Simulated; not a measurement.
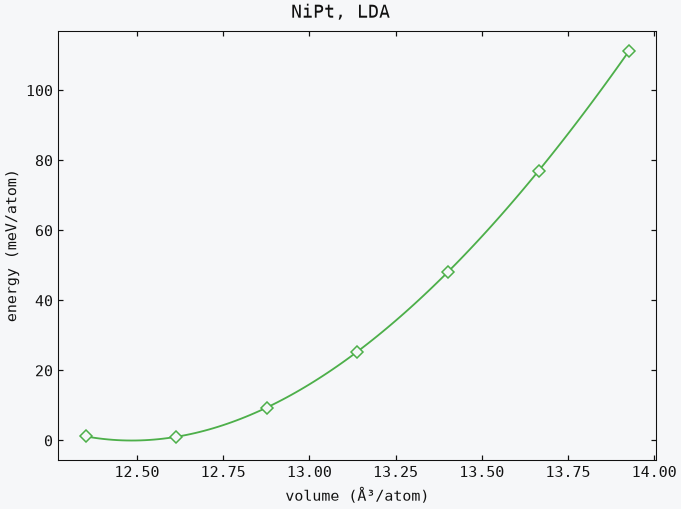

The figure shows the energy against volume for NiPt, space group P4/mmm (No. 123).

The given structure:
```xyz
2
Lattice="2.7099 0.0000 0.0000 0.0000 2.7099 0.0000 0.0000 0.0000 3.5783" Properties=species:S:1:pos:R:3 pbc="T T T"
Pt    0.0000    0.0000    0.0000
Ni    1.3550    1.3550    1.7892
```

How it was computed, with an electronic-structure code: all-electron LAPW DFT, collinear spins; energies at scaled volumes of the given cell, shape and fractions fixed, counted from the fit's minimum, third-order Birch-Murnaghan fit. Level: LDA, collinear spin.

```
         setting                                   value
          k mesh                                 10×10×8
     occupations                             Fermi–Dirac
  smearing width                                 0.05 eV
      potentials  all electron LAPW, scalar relativistic
program settings               basis error eV/atom 0.001
```

From this curve and the settings, what does the calculation give for the pressure and cell moment at the same points?

The pressure falls from 2.75 GPa at volume 12.35 Å³/atom to −22.37 GPa at 13.93 Å³/atom, and changes sign near 12.49 Å³/atom. The cell moment rises from 0.56 μB at volume 12.35 Å³/atom to 1.09 μB at 13.93 Å³/atom.

| volume (Å³/atom) | pressure (GPa) | cell moment (μB) |
| --- | --- | --- |
| 12.35 | 2.75 | 0.56 |
| 12.61 | −2.57 | 0.82 |
| 12.88 | −7.47 | 0.94 |
| 13.14 | −11.89 | 1.00 |
| 13.40 | −15.83 | 1.04 |
| 13.66 | −19.31 | 1.07 |
| 13.93 | −22.37 | 1.09 |

Note: spin-orbit coupling left out, heavy elements; the atomic fractions, and in a volume scan the shape, are frozen while scaling, which makes layered, chain and framework solids too stiff.

Timing: a run of the LDA equation of state behind this (2 atoms in its input) took 7.7 min (wall time) on 2 threads of Arm Neoverse V1. The host was shared with other jobs. The program was a development build.
